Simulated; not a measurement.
Single-point calculation of LaNbO4 (charge +1) (part 1 of 3)

The run: single-point calculation of LaNbO4 (defect cell, 24 atoms in the cell, total charge +1). Method and program: DFT PBE+U, scalar-relativistic, plane waves, PAW, Ueff = 7 eV on O p, spin-polarised.

The structure derives from an entry of the Crystallography Open Database. It belongs to a series of runs on one base structure; here: charge +1, started evenly, atoms held. Figures and captions count atoms from 1; the log counts them from 0 in places.

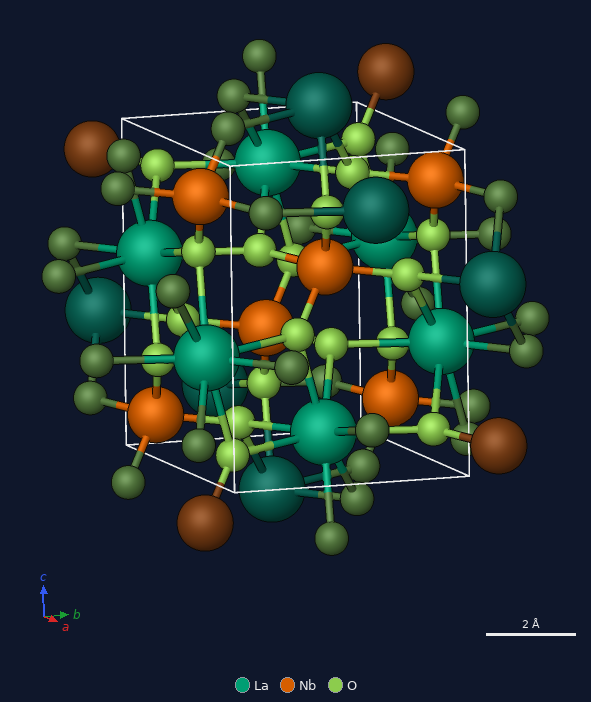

**Figure 1.** The structure (ball-and-stick view of the cell of the calculation, seen slightly off an axis; neighbours outside the cell are drawn fainter). An atom can appear more than once, as a periodic image.

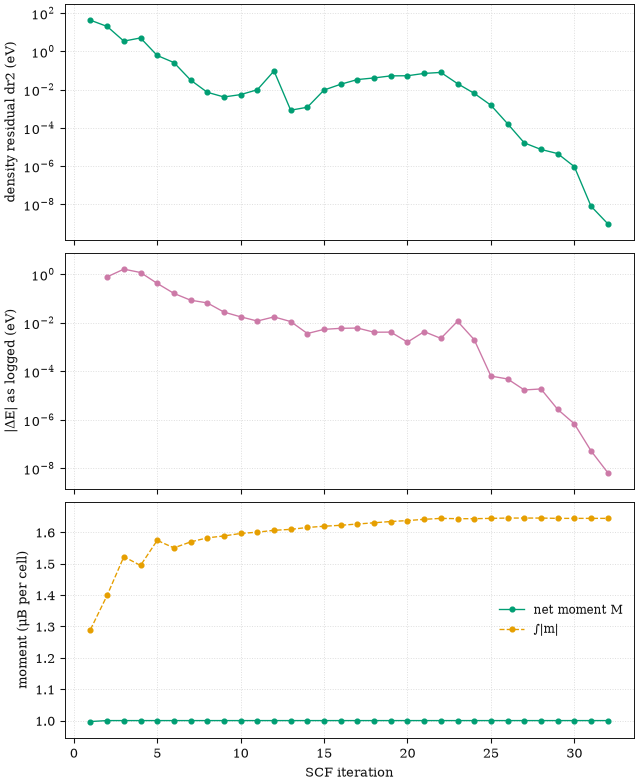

**Figure 2.** Convergence of the self-consistent field: density residual dr2, size of the energy change and magnetic moment against the SCF iteration. The residual falls unevenly and jumps up by a factor of two or more 3 times on the way down. The net moment stays at 1.0 μB per cell.

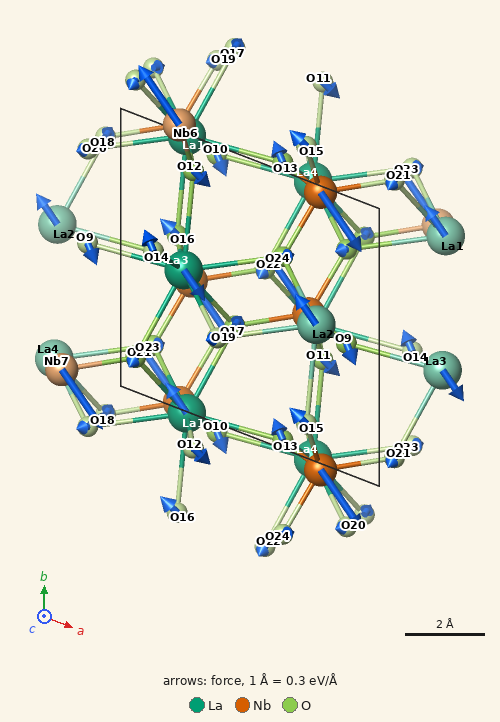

**Figure 3.** Forces on the atoms as blue arrows (ball-and-stick view of the cell of the calculation, along the c axis; neighbours outside the cell are drawn fainter; atoms are numbered from 1 in the order of the input). The largest act on all 4 Nb atoms (0.55 eV/Å); all 4 La atoms (0.29 eV/Å); O9, O10, O11, O12, O13, O14 and 2 more (0.19 eV/Å). The geometry is not a stationary point of this energy.

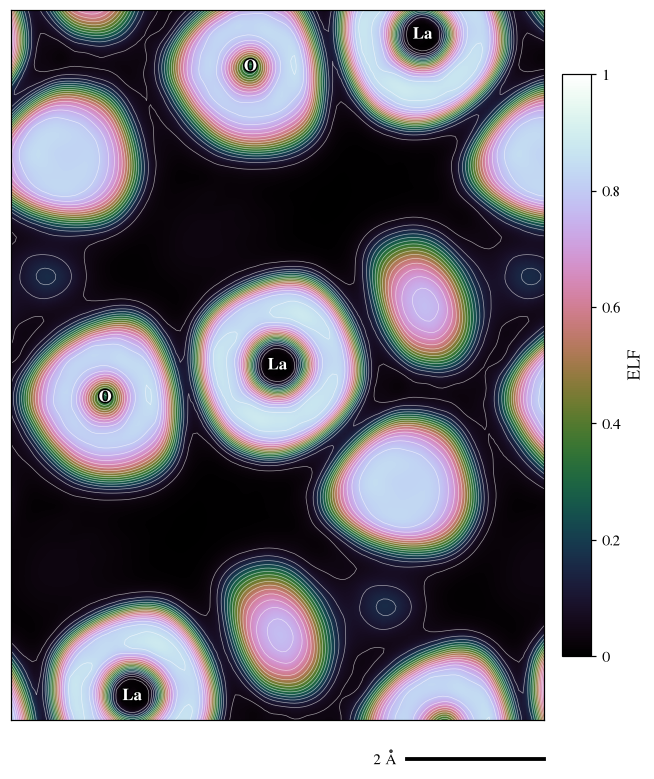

**Figure 4.** ELF on the (011̄) plane of the calculation cell. Atoms in the plane: La and O. La–O (2.56 Å): the ELF is about 0.15 at the midpoint; no shared pair; the contact is polar. The strong features right at La lie inside the PAW spheres (semicore, d or f shells) and say nothing about bonding. Core electrons are frozen (PAW), so the fields are smoothed inside the atomic spheres.

The input and output of the run follow.

### Input file
```yaml
crystal:
  lattice:
    - [-0.2767305673, -5.8253840874, -3.9918772353]
    - [-0.2767305673, 5.8253840874, -3.9918772353]
    - [7.4302824608, 0.0, 0.0161824561]
  atoms:
    - { symbol: La, position: [0.2560407262, 0.9939592738, 0.625] }
    - { symbol: La, position: [0.7560407262, 0.4939592738, 0.125] }
    - { symbol: La, position: [0.2439592738, 0.5060407262, 0.875] }
    - { symbol: La, position: [0.7439592738, 0.0060407262, 0.375] }
    - { symbol: Nb, position: [0.727053607, 0.522946393, 0.625] }
    - { symbol: Nb, position: [0.227053607, 0.022946393, 0.125] }
    - { symbol: Nb, position: [0.772946393, 0.977053607, 0.875] }
    - { symbol: Nb, position: [0.272946393, 0.477053607, 0.375] }
    - { symbol: O, position: [0.8726853347, 0.4685772697, 0.8173019999], spin: 0.062 }
    - { symbol: O, position: [0.3726853347, 0.9685772697, 0.3173019999], spin: 0.062 }
    - { symbol: O, position: [0.7814227303, 0.3773146653, 0.4326980001], spin: 0.062 }
    - { symbol: O, position: [0.2814227303, 0.8773146653, 0.9326980001], spin: 0.062 }
    - { symbol: O, position: [0.6273146653, 0.0314227303, 0.6826980001], spin: 0.062 }
    - { symbol: O, position: [0.1273146653, 0.5314227303, 0.1826980001], spin: 0.062 }
    - { symbol: O, position: [0.7185772697, 0.1226853347, 0.0673019999], spin: 0.062 }
    - { symbol: O, position: [0.2185772697, 0.6226853347, 0.5673019999], spin: 0.062 }
    - { symbol: O, position: [0.4419134757, 0.3766398158, 0.6419169285], spin: 0.062 }
    - { symbol: O, position: [0.9419134757, 0.8766398158, 0.1419169285], spin: 0.062 }
    - { symbol: O, position: [0.3733601842, 0.3080865243, 0.1080830715], spin: 0.062 }
    - { symbol: O, position: [0.8733601842, 0.8080865243, 0.6080830715], spin: 0.062 }
    - { symbol: O, position: [0.0580865243, 0.1233601842, 0.8580830715], spin: 0.062 }
    - { symbol: O, position: [0.5580865243, 0.6233601842, 0.3580830715], spin: 0.062 }
    - { symbol: O, position: [0.1266398158, 0.1919134757, 0.3919169285], spin: 0.062 }
    - { symbol: O, position: [0.6266398158, 0.6919134757, 0.8919169285], spin: 0.062 }
  host:
    lattice:
      - [3.7151412304, -5.8253840874, 0.0080912281]
      - [3.7151412304, 5.8253840874, 0.0080912281]
      - [-3.4384106631, 0.0, 3.9837860072]
    atoms:
      - { symbol: La, position: [0.6310407262, 0.3689592738, 0.75] }
      - { symbol: La, position: [0.3689592738, 0.6310407262, 0.25] }
      - { symbol: Nb, position: [0.102053607, 0.897946393, 0.75] }
      - { symbol: Nb, position: [0.897946393, 0.102053607, 0.25] }
      - { symbol: O, position: [0.3487247302, 0.9446166652, 0.6587373956] }
      - { symbol: O, position: [0.0553833348, 0.6512752698, 0.8412626044] }
      - { symbol: O, position: [0.6512752698, 0.0553833348, 0.3412626044] }
      - { symbol: O, position: [0.9446166652, 0.3487247302, 0.1587373956] }
      - { symbol: O, position: [0.2652771127, 0.2000034528, 0.1814467085] }
      - { symbol: O, position: [0.7999965472, 0.7347228873, 0.3185532915] }
      - { symbol: O, position: [0.7347228873, 0.7999965472, 0.8185532915] }
      - { symbol: O, position: [0.2000034528, 0.2652771127, 0.6814467085] }
total_charge: 1
basis:
  ecutwfc: 420
  xc_grid: 2
kpoints:
  mp_grid: { grid: [2, 2, 2], shift: [0.0, 0.0, 0.0] }
hamiltonian:
  xc: pbe
  hubbard: { sites: [{ species: O, l: p, u_eff: 7.0 }] }
scf:
  occupations: { method: gaussian, width: 0.02 }
  lower_state_search: "off"
output:
  forces: true
  stress: false
  eigenvalues: true
  populations: true
  charged_corrections:
    defect_position: [0.87268533, 0.46857727, 0.817302]
    epsilon:
      - [36.2089, 0.0, -11.6233]
      - [0.0, 17.0487, 0.0]
      - [-11.6233, 0.0, 27.5532]
  write_density: true
  write_potential: true
  elf: true
  volumetric_format: npy
magnetization:
  spin_polarized: true
```

Command:
```bash
dft run input.yaml --threads 8 --pin off --max-ram 14336MiB --backend cpu --events-out ev --progress --plain --runs-dir out
```

### Log
```
La: projections on atomic orbitals take those of the free atom [Kr 4d10] 4f0 5s2 5p6 5d1 6s2, of charge +0.00 (hamiltonian.pseudopotentials.projection_atoms); the dataset's partial waves leave at most 1.9e-5 of an orbital's norm unspanned inside its sphere
Nb: projections on atomic orbitals take those of the free atom [Ar 3d10] 4s2 4p6 4d4 5s1, of charge +0.00 (hamiltonian.pseudopotentials.projection_atoms); the dataset's partial waves leave at most 4.9e-6 of an orbital's norm unspanned inside its sphere
O: projections on atomic orbitals take those of the free atom [He] 2s2 2p4, of charge +0.00 (hamiltonian.pseudopotentials.projection_atoms); the dataset's partial waves leave at most 1.9e-8 of an orbital's norm unspanned inside its sphere
Engine: dft, aarch64-unknown-linux-gnu
Pseudopotentials: kind: paw
Pseudopotential: La, paw, valence charge 11, recommended cutoff 420 eV (normal), La.paw
Pseudopotential: Nb, paw, valence charge 13, recommended cutoff 420 eV (normal), Nb.paw
Pseudopotential: O, paw, valence charge 6, recommended cutoff 420 eV (normal), O.paw
Functional definition: PBE
  parameter kappa = 0.804
  parameter beta = 0.06672455060314922
  exchange = pbe_x(kappa = kappa, mu = beta*pi^2/3)
  correlation = pbe_c(beta = beta)
Crystal: 24 atoms, lattice volume = 345.519 Å³
Basis set: ecut = 420 eV, 6767 PW (Γ), exchange–correlation on 96×96×100 points (8 copies of the dense FFT grid, shifted against one another)
Bands: 120, of which v1, the nominal top of the filled ones, is band 96 counted from 1 (95 counted from 0)
Symmetry: 8 space group operations
Space group: C2/c (ITA 15), of the structure as read, at distance tolerance 7.0e-5 Å
Magnetic group: BNS 15.85 (UNI 92), of the structure as read, at distance tolerance 7.0e-5 Å
k-points: 6 of 8
Non-local potential: La, projectors of the file, l = 0: 3, l = 1: 2, l = 2: 2, l = 3: 3
Non-local potential: Nb, projectors of the file, l = 0: 3, l = 1: 2, l = 2: 2, l = 3: 1
Non-local potential: O, projectors of the file, l = 0: 2, l = 1: 2, l = 2: 1
PAW form: soft (Blöchl's): semilocal exchange-correlation on the pseudo side does not see the compensation charge
PAW one-centre angular grid: La, 590 points (default); XC on 64 Gauss nodes
PAW one-centre angular grid: Nb, 590 points (default); XC on 64 Gauss nodes
PAW one-centre angular grid: O, 110 points (default); XC on 64 Gauss nodes
Initial density: superposition of atomic densities (chi_scale 0.1, normalization cell, long waves kept (reshape's long-wave potential 0.01 eV rms))
Starting moments: Σ|m| = 0.992 μB on 16 of 24 sites
Initial wavefunctions: pseudopotential atomic-orbital guess
Functional: x = pbe(κ = 0.804, μ = 0.2195149727645171), c = pbe(β = 0.06672455060314922)
```

Timing: the PBE+U single point behind this (24 atoms in its input) took 17 s of wall time on 8 threads of Arm Neoverse V1, with a peak memory of 1.9 GiB. The machine was shared, and the program was a development build.
